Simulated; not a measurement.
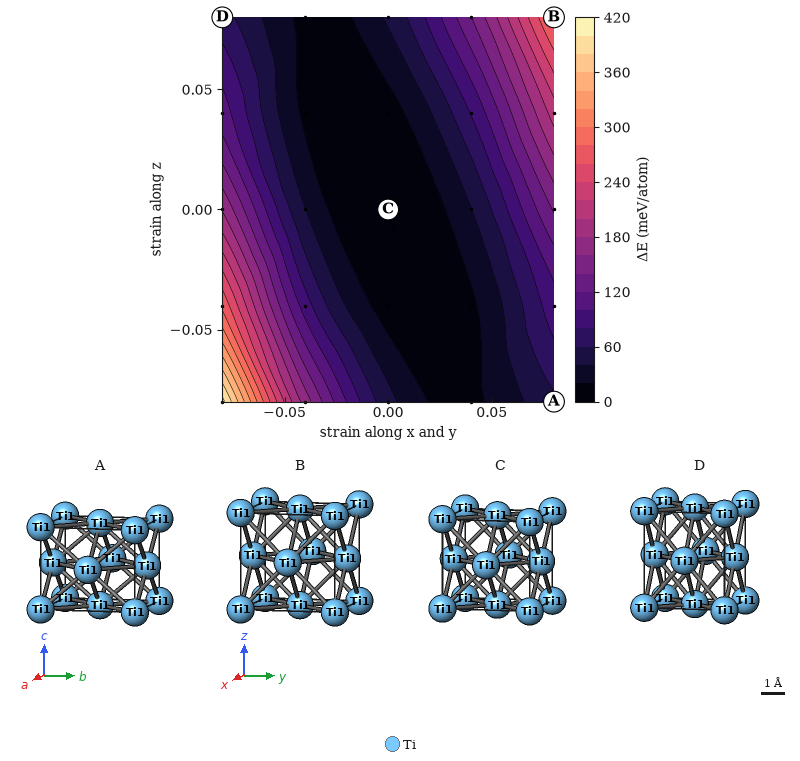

A scan of a crystal of Ti (Fm-3m): the cell is strained equally along x and y and separately along z, with the atoms kept at their fractional coordinates. x, y and z are the Cartesian axes of the input. The map is interpolated between the computed points (dots). The lettered frames are marked on it. The picture is a ball-and-stick view of the conventional cell (4 times the calculation's cell), seen slightly off an axis. Lengths and directions refer to the drawn axes.

All numbers below come from DFT PBEsol, scalar-relativistic, plane waves, PAW. (plane-wave cutoff 420 eV; k-point mesh 20 × 20 × 20; occupations gaussian; smearing width 0.15 eV; no spin polarisation). Energies (free energies at the smearing named) are counted from the cell as listed in its source, which wasn't relaxed.

> What does the map show?

In pairs of (strain along x and y; strain along z): the lowest computed point lies at (0.000, 0.000) (0 meV/atom), the highest at (−0.080, −0.080) (407 meV/atom). The valley is tilted: raising the in-plane strain is made harder by raising the strain along z. Over the ranges scanned the energy rises more along the first axis, the in-plane strain. The pressure runs from −17.7 GPa at (0.080, 0.080) to 42.4 GPa at (−0.080, −0.080). The frames lie at A (0.080, −0.080): 56 meV/atom, B (0.080, 0.080): 289 meV/atom, C (0.000, 0.000): 0 meV/atom, D (−0.080, 0.080): 68 meV/atom.

The computed points:

Rows: strain along x and y; columns: strain along z; values in meV/atom.

```csv
,−0.080,−0.040,0.000,0.040,0.080
−0.080,407,276,179,110,68
−0.040,171,90,41,17,15
0.000,48,11,0,12,43
0.040,16,17,39,81,139
0.080,56,91,142,209,289
```

Cost: 25 of the runs behind this (PBEsol single point) took 2.4 to 8.4 s of wall time each (median 6.6 s), on one thread of Arm Neoverse V1. Launch command: `dft run input.yaml --threads 1 --pin off --max-ram 2560MiB --backend cpu --events-out ev --progress --plain --runs-dir out`. The hosts were shared with other jobs. The program was a development build.
